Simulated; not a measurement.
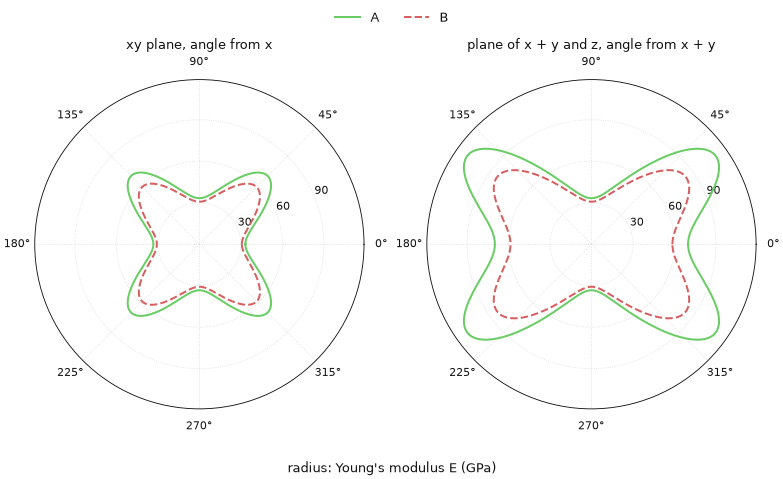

The figure compares two calculations of the directional Young's modulus. The first is for SrTl, space group Pm-3m (No. 221).

Starting cell:
```
CELL_PARAMETERS angstrom
3.88680 0.00000 0.00000
0.00000 3.88680 0.00000
0.00000 0.00000 3.88680
ATOMIC_POSITIONS crystal
Sr 0.00000 0.00000 0.00000
Tl 0.50000 0.50000 0.50000
```

Calculation: elastic stress-strain coefficients at zero temperature from small strains of the given cell, Voigt order xx yy zz yz xz xy, Cartesian axes of the cell vectors; plane waves with PAW datasets, Γ-centred k mesh. Level: LDA, no spin polarisation.

```tsv
setting	value
wave cutoff	420 eV
k mesh	12×12×12
occupations	Fermi–Dirac
smearing width	0.15 eV
ions	relaxed
strain amplitude	0.005
```

In the second, the cell is compressed by 7.3 % in volume, to 27.20 Å³/atom.

### Which of A and B is the second calculation, and what did the change do?

A. The bulk modulus rises from 44.0 to 61.3 GPa (+39 %), the shear modulus rises from 22.2 to 26.8 GPa (+21 %), the least Young's modulus over all directions rises from 30.7 to 33.3 GPa (+8.5 %) and the largest rises from 83.7 to 110.2 GPa (+32 %). The shift of the bulk modulus amounts to a pressure derivative K′ = −d ln K/d ln V of 4.35.

For both, limits of the calculation: metal sensitive to the k mesh.

Time and hardware: of two timed runs behind this (LDA elastic-constant; inputs of 2 atoms), the shorter took 96 s of wall time and the longer 1.7 min, on one thread of Arm Neoverse V1. Launch command: `dft run input.yaml --threads 1 --pin off --max-ram 3072MiB --backend cpu --events-out ev --progress --plain --runs-dir out`. The hosts were shared, and the program was a development build.
